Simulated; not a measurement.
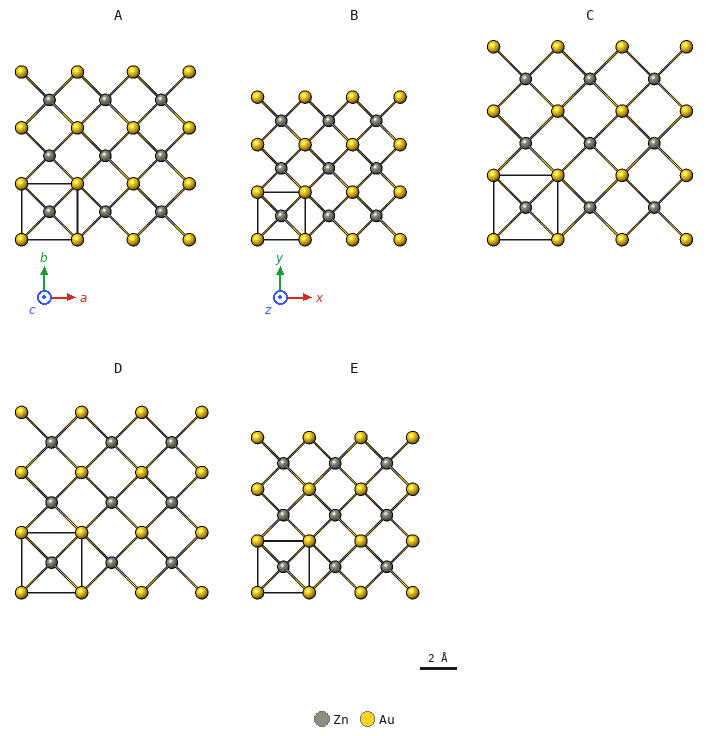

A scan of solid ZnAu (Pm-3m): the cell is strained equally along x and y, with the atoms kept at their fractional coordinates. x, y and z are the Cartesian axes of the input. Style: ball-and-stick. Shown: the cell of the calculation, repeated 3 × 3 × 2 with one cell outlined, along the c axis.

Level of theory: DFT LDA, scalar-relativistic, plane waves, PAW. (plane-wave cutoff 420 eV; k-point mesh 16 × 16 × 16; occupations gaussian; smearing width 0.15 eV; no spin polarisation). Energies (free energies at the smearing named) are counted from the cell as listed in its source, which wasn't relaxed.

Order these geometries by energy, lowest first.

Answer. Lowest first: A (the strain 0.00, 0 meV/atom), E (the strain −0.075, 81 meV/atom), D (the strain 0.075, 205 meV/atom), C (the strain 0.15, 522 meV/atom), B (the strain −0.15, 768 meV/atom). Over the whole scan: of the computed points the lowest is at the strain 0.00, 0 meV/atom. The unrelaxed reference is under a pressure of −6.9 GPa, which tilts the curve. The distortion takes the space group from Pm-3m to P4/mmm. At the strain −0.15 the cell of the drawing goes a 3.147 → 2.675 Å, b 3.147 → 2.675 Å.

Timing: 8 of the runs behind this (LDA single point; inputs of 2 atoms) took 2.5 to 9.9 s of wall time each (median 5.4 s), on one thread (processor not recorded). Launch command: `dft run input.yaml --threads 1 --pin off --max-ram 1228MiB --backend cpu --events-out ev --progress --plain --runs-dir out`. The program was a development build.
